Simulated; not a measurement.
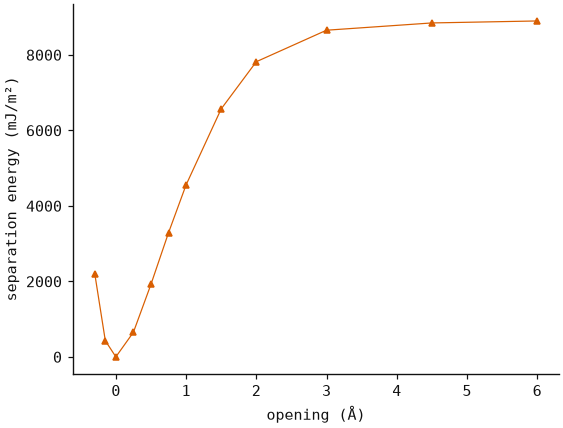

The figure shows the separation energy against opening for AlN, space group F-43m (No. 216).

Starting cell:
```xyz
12
Lattice="2.1840 -2.1840 0.0000 2.1840 0.0000 -2.1840 8.7360 8.7360 8.7360" Properties=species:S:1:pos:R:3 pbc="T T T"
Al    3.4577   -0.9103   -0.9103
Al    7.8257    7.8257    7.8257
Al    3.4577    1.2737    1.2737
Al    7.8257    3.4577    3.4577
Al    3.4577    3.4577    3.4577
Al    7.8257    5.6417    5.6417
N     6.7337    2.3657    2.3657
N     6.7337    0.1817    0.1817
N     6.7337    4.5497    4.5497
N    11.1017    6.7337    6.7337
N     6.7337    6.7337    6.7337
N     2.3657    0.1817    0.1817
```

Computed with an electronic-structure code: rigid opening of a crystal across a plane by lengthening cell vector c along the normal, one cut a cell, unrelaxed, by plane-wave density functional theory with PAW datasets, free energies less that of the undisturbed cell; scalar-relativistic. Level: r2SCAN, no spin polarisation.

wave cutoff 500 eV; k mesh 8×8×2; occupations Gaussian; smearing width 0.05 eV; k shift (0, 0, 0) (mesh steps); start as given; height of the cut 0 (fraction of cell vector c).

From this curve and the settings, what does the calculation give for the traction and gap on the k mesh at the same points?

The traction goes from −186 GPa at opening −0.30 Å to 0 GPa at 6.00 Å, not monotonically, with a high of 55 GPa at 0.50 Å. The gap on the k mesh is closed at 5 of the 12 points and is largest, 3.942 eV, at 0.00 Å.

| opening (Å) | traction (GPa) | gap on the k mesh (eV) |
| --- | --- | --- |
| −0.30 | −186 | 3.428 |
| −0.15 | −64 | 3.743 |
| 0.00 | 0 | 3.942 |
| 0.25 | 44 | 3.299 |
| 0.50 | 55 | 2.477 |
| 0.75 | 53 | 1.749 |
| 1.00 | 48 | 1.105 |
| 1.50 | 33 | 0.000 |
| 2.00 | 18 | 0.000 |
| 3.00 | 3 | 0.000 |
| 4.50 | 1 | 0.000 |
| 6.00 | 0 | 0.000 |

Note: gap closes along the scan on a mesh chosen for the insulator; no spin polarisation, a magnetic state may lie lower; reference crystal is not relaxed.

Cost: 12 of the runs behind this (r2SCAN single point; inputs of 12 atoms) needed 2.9 to 11 s of wall time each (median 4.5 s), on 2 threads of AMD EPYC 9R45 (Zen 5) or Arm Neoverse V2. Launch command: `dft run input.yaml --threads 2 --pin off --max-ram 5120MiB --backend cpu --events-out ev --progress --plain --runs-dir out`. The hosts were shared, so the times are rough. The program was a development build.
